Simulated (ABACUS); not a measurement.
# Run report: Li₃Sb, geometry relaxation (part 1 of 2)

Li₃Sb (Fm-3m, 4 atoms in the cell), computed with Kohn-Sham DFT of a periodic cell, LDA, GBRV ultrasoft 1.5 LDA, no spin polarisation (ABACUS 3.10.1).

The structure derives from a Materials Project entry.

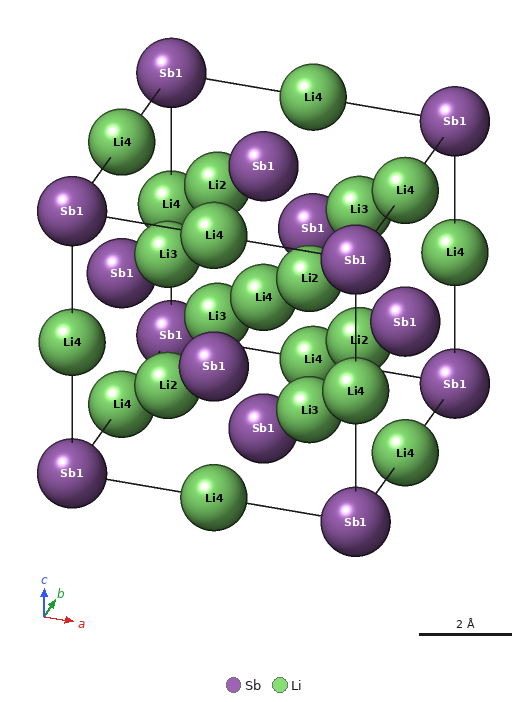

Fig. 1: The starting structure (spheres-only view of the cell 4 times as large as that of the calculation, set on its symmetry axes, seen at an oblique angle; atoms are numbered from 1 in the order of the input). An atom can appear more than once, as a periodic image.

### Key numbers

- outcome: converged
- space group (tolerance 0.01 Å): Fm-3m (225)
- electrons treated: 24
- free energy: −3097.4744 eV
- Fermi energy: 6.477 eV
- gap on the k-point mesh: 0.79 eV
- pressure: 0.21 GPa
- final volume: 64.57 Å³
- largest force (length of the vector) at the end: under 0.001 eV/Å
- final cell: a = 4.503 Å, b = 4.503 Å, c = 4.503 Å, α = 60.00°, β = 60.00°, γ = 60.00°
- hardware: 4 threads of Intel Xeon (Granite Rapids), 64 GiB of memory available, shared host
- wall time: 36 s (CPU time 2.3 min)
- peak memory: 1 GiB

### Input
```python
"""Relaxation by an ASE optimiser with ABACUS as a small file-based calculator."""
import re
import subprocess
import numpy as np
from ase.calculators.calculator import Calculator, all_changes
from ase.filters import FrechetCellFilter
from ase.io import read
from ase.optimize import LBFGS
from ase.stress import full_3x3_to_voigt_6_stress
from ase.units import Bohr, GPa

atoms = read("POSCAR")
atoms = atoms[(-atoms.numbers).argsort(kind="stable")]  # ABACUS lists atoms element by element
pseudo = {'Sb': 'sb_lda_v1.4.uspp.F.UPF', 'Li': 'li_lda_v1.4.uspp.F.UPF'}
orbital = {}
magmoms = None
kmesh = [6, 6, 6]
params = {
    'suffix': 'Li3Sb',
    'calculation': 'scf',
    'basis_type': 'pw',
    'pseudo_dir': './',
    'symmetry': 1,
    'dft_functional': 'pz',
    'ecutwfc': 40,
    'pseudo_rcut': 10,
    'nspin': 1,
    'nbands': 16,
    'ks_solver': 'dav',
    'smearing_method': 'fd',
    'smearing_sigma': 0.00367493,
    'scf_thr': 1e-08,
    'scf_nmax': 100,
    'mixing_type': 'broyden',
    'mixing_beta': 0.7,
    'cal_force': 1,
    'cal_stress': 1,
    'ecutrho': 320,
    'kpar': 4,
}


def write_input(atoms):
    symbols = atoms.get_chemical_symbols()
    elements = list(dict.fromkeys(symbols))
    lines = ["ATOMIC_SPECIES"] + [f"{e} {atoms.get_masses()[symbols.index(e)]:.4f} {pseudo[e]}" for e in elements]
    if orbital:
        lines += ["", "NUMERICAL_ORBITAL"] + [orbital[e] for e in elements]
    lines += ["", "LATTICE_CONSTANT", f"{1 / Bohr:.10f}", "", "LATTICE_VECTORS"]
    lines += [" ".join(f"{x:.10f}" for x in v) for v in atoms.cell]
    lines += ["", "ATOMIC_POSITIONS", "Direct"]
    for e in elements:
        lines += ["", e, "0.0", str(symbols.count(e))]
        for i, p in enumerate(atoms.get_scaled_positions(wrap=False)):
            if symbols[i] == e:
                mag = "" if magmoms is None else " mag " + " ".join(str(x) for x in (magmoms[i] if isinstance(magmoms[i], list) else [magmoms[i]]))
                lines.append(" ".join(f"{x:.10f}" for x in p) + " 1 1 1" + mag)
    open("STRU", "w").write("\n".join(lines) + "\n")
    open("KPT", "w").write("K_POINTS\n0\nGamma\n%d %d %d 0 0 0\n" % tuple(kmesh))
    open("INPUT", "w").write("INPUT_PARAMETERS\n" + "".join(f"{k:<20s}{v}\n" for k, v in params.items()))


class Abacus(Calculator):
    implemented_properties = ["energy", "free_energy", "forces", "stress"]

    def calculate(self, atoms=None, properties=("energy",), system_changes=all_changes):
        super().calculate(atoms, properties, system_changes)
        write_input(self.atoms)
        subprocess.run(['mpirun', '-np', '4', 'abacus'], check=True)
        log = open("OUT.Li3Sb/running_scf.log").read()
        if "charge density convergence is achieved" not in log:
            raise RuntimeError("SCF not converged")
        rows = lambda title, n: np.array([l.split()[-3:] for l in log.split(title)[-1].split("\n")[2:2 + n]], float)
        energy = float(re.findall(r"FINAL_ETOT_IS (\S+)", log)[-1])
        stress = -rows("TOTAL-STRESS", 3) / 10 * GPa  # ABACUS prints kbar, compression positive
        self.results = dict(energy=energy, free_energy=energy, forces=rows("TOTAL-FORCE", len(self.atoms)), stress=full_3x3_to_voigt_6_stress(stress))


atoms.calc = Abacus()
opt = LBFGS(FrechetCellFilter(atoms), logfile="opt.log", trajectory="relax.traj")
print("optimiser converged:", opt.run(fmax=0.03, steps=60))
```

### File POSCAR
```
Li3Sb
1.0
    0.0000000000      3.2724613356      3.2724613356
    3.2724613356      0.0000000000      3.2724613356
    3.2724613356      3.2724613356      0.0000000000
Sb Li
1 3
Direct
    0.0000000000      0.0000000000      0.0000000000
    0.2500000000      0.2500000000      0.2500000000
    0.7500000000      0.7500000000      0.7500000000
    0.5000000000      0.5000000000      0.5000000000
```

### File INPUT
```
INPUT_PARAMETERS
suffix              Li3Sb
calculation         scf
basis_type          pw
pseudo_dir          ./
symmetry            1
dft_functional      pz
ecutwfc             40
pseudo_rcut         10
nspin               1
nbands              16
ks_solver           dav
smearing_method     fd
smearing_sigma      0.00367493
scf_thr             1e-08
scf_nmax            100
mixing_type         broyden
mixing_beta         0.7
cal_force           1
cal_stress          1
ecutrho             320
kpar                4
```

### File STRU
```
ATOMIC_SPECIES
Sb 121.7600 sb_lda_v1.4.uspp.F.UPF
Li 6.9400 li_lda_v1.4.uspp.F.UPF

LATTICE_CONSTANT
1.8897261258

LATTICE_VECTORS
0.0000000000 3.1842786159 3.1842786159
3.1842786159 -0.0000000000 3.1842786159
3.1842786159 3.1842786159 -0.0000000000

ATOMIC_POSITIONS
Direct

Sb
0.0
1
0.0000000000 0.0000000000 -0.0000000000 1 1 1

Li
0.0
3
0.2500000000 0.2500000000 0.2500000000 1 1 1
0.7500000000 0.7500000000 0.7500000000 1 1 1
0.5000000000 0.5000000000 0.5000000000 1 1 1
```

### File KPT
```
K_POINTS
0
Gamma
6 6 6 0 0 0
```

Launched with:
```bash
OMP_NUM_THREADS=1 python run_abacus.py > log
```

### What the program printed
```
ABACUS v3.10.1

               Atomic-orbital Based Ab-initio Computation at UStc

 ------------------------------------------------------------------------------------

 READING GENERAL INFORMATION
                           global_out_dir = OUT.Li3Sb/
                           global_in_card = INPUT
                               pseudo_dir = ./
                              orbital_dir =
                                    DSIZE = 4
                                    GSIZE = 1

 READING UNITCELL INFORMATION
                                    ntype = 2
                  lattice constant (Bohr) = 1.88973
              lattice constant (Angstrom) = 1

 READING ATOM TYPE 1
                               atom label = Sb
                      L=0, number of zeta = 1
                      L=1, number of zeta = 1
                      L=2, number of zeta = 1
             number of atom for this type = 1

 READING ATOM TYPE 2
                               atom label = Li
                      L=0, number of zeta = 1
                      L=1, number of zeta = 1
                      L=2, number of zeta = 1
             number of atom for this type = 3

                        TOTAL ATOM NUMBER = 4
DIRECT COORDINATES
    atom                   x                   y                   z     mag                  vx                  vy                  vz
taud_Sb1            0.0000000000        0.0000000000        0.0000000000  0.0000        0.0000000000        0.0000000000        0.0000000000
taud_Li1            0.2500000000        0.2500000000        0.2500000000  0.0000        0.0000000000        0.0000000000        0.0000000000
taud_Li2            0.7500000000        0.7500000000        0.7500000000  0.0000        0.0000000000        0.0000000000        0.0000000000
taud_Li3            0.5000000000        0.5000000000        0.5000000000  0.0000        0.0000000000        0.0000000000        0.0000000000

                          Volume (Bohr^3) = 435.772
                             Volume (A^3) = 64.5747

 Lattice vectors: (Cartesian coordinate: in unit of a_0)
                   +0            +3.18428            +3.18428
             +3.18428                  -0            +3.18428
             +3.18428            +3.18428                  -0
 Reciprocal vectors: (Cartesian coordinate: in unit of 2 pi/a_0)
            -0.157021           +0.157021           +0.157021
            +0.157021           -0.157021           +0.157021
            +0.157021           +0.157021           -0.157021
 The esolver type has been set to : ksdft_pw

                PAO radial cut off (Bohr) = 10

 Read in pseudopotential file is sb_lda_v1.4.uspp.F.UPF
                     pseudopotential type = US
          exchange-correlation functional = PZ
                 nonlocal core correction = 1
                        valence electrons = 15
                                     lmax = 2
                           number of zeta = 3
                     number of projectors = 6
                           L of projector = 0
                           L of projector = 0
                           L of projector = 1
                           L of projector = 1
                           L of projector = 2
                           L of projector = 2
                PAO radial cut off (Bohr) = 10

 Read in pseudopotential file is li_lda_v1.4.uspp.F.UPF
                     pseudopotential type = US
          exchange-correlation functional = PZ
                 nonlocal core correction = 0
                        valence electrons = 3
                                     lmax = 1
                           number of zeta = 3
                     number of projectors = 5
                           L of projector = 0
                           L of projector = 0
                           L of projector = 0
                           L of projector = 1
                           L of projector = 1
     initial pseudo atomic orbital number = 24

 SETUP THE ELECTRONS NUMBER
            electron number of element Sb = 15
      total electron number of element Sb = 15
            electron number of element Li = 3
      total electron number of element Li = 9
            AUTOSET number of electrons:  = 24
                           occupied bands = 12
                                   NBANDS = 16
                                   NLOCAL = 36

%%%%%%%%%%%%%%%%%%%%%%%%%%%%%%%%%%%%%%%%%%%%%%%%%%%%%%%%%%%%%%%%%%%%%%%%%%%%%%%%%%%%%%%%%%%%%%%%%%%%%%%%%%
 Warning: the number of valence electrons in pseudopotential > 5 for Sb: [Kr] 4d10 5s2 5p3
 Warning: the number of valence electrons in pseudopotential > 1 for Li: [He] 2s1
 Pseudopotentials with additional electrons can yield (more) accurate outcomes, but may be less efficient.
 If you're confident that your chosen pseudopotential is appropriate, you can safely ignore this warning.
%%%%%%%%%%%%%%%%%%%%%%%%%%%%%%%%%%%%%%%%%%%%%%%%%%%%%%%%%%%%%%%%%%%%%%%%%%%%%%%%%%%%%%%%%%%%%%%%%%%%%%%%%%

 SETUP THE PLANE WAVE BASIS
 energy cutoff for charge/potential (unit:Ry) = 160
            fft grid for charge/potential = [ 36, 36, 36 ]
                        fft grid division = [ 1, 1, 1 ]
        big fft grid for charge/potential = [ 50, 50, 50 ]
                                     nbxx = 125000
                                     nrxx = 46656

 SETUP PLANE WAVES FOR CHARGE/POTENTIAL
                    number of plane waves = 15009
                         number of sticks = 805

 PARALLEL PW FOR CHARGE/POTENTIAL
     PROC   COLUMNS(POT)             PW
        1            805          15009
 --------------- sum -------------------
        1            805          15009
                            number of |g| = 198
                                  max |g| = 14.4729
                                  min |g| = 0

 energy cutoff for dense charge/potential (unit:Ry) = 320
      fft grid for dense charge/potential = [ 50, 50, 50 ]
                                     nrxx = 125000

 SETUP PLANE WAVES FOR dense CHARGE/POTENTIAL
                    number of plane waves = 42087
                         number of sticks = 1597

 PARALLEL PW FOR dense CHARGE/POTENTIAL
     PROC   COLUMNS(POT)             PW
        1           1597          42087
 --------------- sum -------------------
        1           1597          42087
                            number of |g| = 394
                                  max |g| = 28.8965
                                  min |g| = 0

----------- Double Check Mixing Parameters Begin ------------
mixing_type: broyden
mixing_beta: 0.7
mixing_gg0: 1
mixing_gg0_min: 0.1
mixing_ndim: 8
----------- Double Check Mixing Parameters End ------------

 LATTICE VECTORS: (CARTESIAN COORDINATE: IN UNIT OF A0)
                   +0            +3.18428            +3.18428
             +3.18428                  -0            +3.18428
             +3.18428            +3.18428                  -0
                       right hand lattice = 1
                                   NORM_A = 4.50325
                                   NORM_B = 4.50325
                                   NORM_C = 4.50325
                           ALPHA (DEGREE) = 60
                           BETA  (DEGREE) = 60
                           GAMMA (DEGREE) = 60

 The lattice vectors have been changed (STRU_SIMPLE.cif)

(for optimal symmetric configuration:)
                             BRAVAIS TYPE = 3
                     BRAVAIS LATTICE NAME = 03. Cubic F (face-centered)
                                    ibrav = 3
                                    IBRAV = 3
                                  BRAVAIS = FACE CENTERED CUBIC
                       LATTICE CONSTANT A = 6.36856
Original cell was already a primitive cell.
                        ROTATION MATRICES = 48
              PURE POINT GROUP OPERATIONS = 48
                   SPACE GROUP OPERATIONS = 48
                              POINT GROUP = O_h
               POINT GROUP IN SPACE GROUP = O_h

 SETUP K-POINTS
                                    nspin = 1
                   Input type of k points = Monkhorst-Pack(Gamma)
                                   nkstot = 216
                       right hand lattice = 1
(for reciprocal lattice: )
                             BRAVAIS TYPE = 2
                     BRAVAIS LATTICE NAME = 02. Cubic I (body-centered)
                                    ibrav = 2
                       right hand lattice = 1
(for k-lattice: )
                             BRAVAIS TYPE = 2
                     BRAVAIS LATTICE NAME = 02. Cubic I (body-centered)
                                    ibrav = 2
                       right hand lattice = 1
                        ROTATION MATRICES = 48
                               nkstot_ibz = 16
K-POINTS REDUCTION ACCORDING TO SYMMETRY
     IBZ    DIRECT_X    DIRECT_Y    DIRECT_Z  WEIGHT  ibz2bz
       1  0.00000000  0.00000000  0.00000000  0.0046       0
       2  0.16666667  0.16666667  0.16666667  0.0370       1
       3  0.33333333  0.33333333  0.33333333  0.0370       2
       4  0.50000000  0.50000000  0.50000000  0.0185       3
       5  0.16666667  0.16666667  0.00000000  0.0278       7
       6  0.33333333  0.33333333  0.16666667  0.1111       8
       7  0.50000000  0.50000000  0.33333333  0.1111       9
       8  0.50000000  0.33333333  0.33333333  0.1111      10
       9  0.33333333  0.16666667  0.16666667  0.0556      11
      10  0.33333333  0.33333333  0.00000000  0.0278      14
      11  0.50000000  0.50000000  0.16666667  0.1111      15
      12 -0.33333333  0.33333333  0.33333333  0.0556      16
      13  0.50000000  0.50000000  0.00000000  0.0139      21
      14  0.50000000  0.33333333  0.16666667  0.1111      51
      15  0.50000000  0.33333333 -0.33333333  0.1111      52
      16  0.50000000  0.33333333 -0.16666667  0.0556      58

                               nkstot now = 16
[... K-POINTS DIRECT COORDINATES: 16 rows ...]

           k-point number in this process = 4
       minimum distributed K point number = 4
[... stars of the k points ...]

[... K-POINTS CARTESIAN COORDINATES: 4 rows ...]

[... K-POINTS DIRECT COORDINATES: 4 rows ...]

 SETUP PLANE WAVES FOR WAVE FUNCTIONS
     energy cutoff for wavefunc (unit:Ry) = 40
              fft grid for wave functions = [ 36, 36, 36 ]
                    number of plane waves = 2277
                         number of sticks = 235

 PARALLEL PW FOR WAVE FUNCTIONS
     PROC   COLUMNS(POT)             PW
        1            235           2277
 --------------- sum -------------------
        1            235           2277

 SETUP NONLOCAL PSEUDOPOTENTIALS IN PLANE WAVE BASIS
 Sb non-local projectors:
 projector 1 L=0
 projector 2 L=0
 projector 3 L=1
 projector 4 L=1
 projector 5 L=2
 projector 6 L=2
 Li non-local projectors:
 projector 1 L=0
 projector 2 L=0
 projector 3 L=0
 projector 4 L=1
 projector 5 L=1
      TOTAL NUMBER OF NONLOCAL PROJECTORS = 45
```
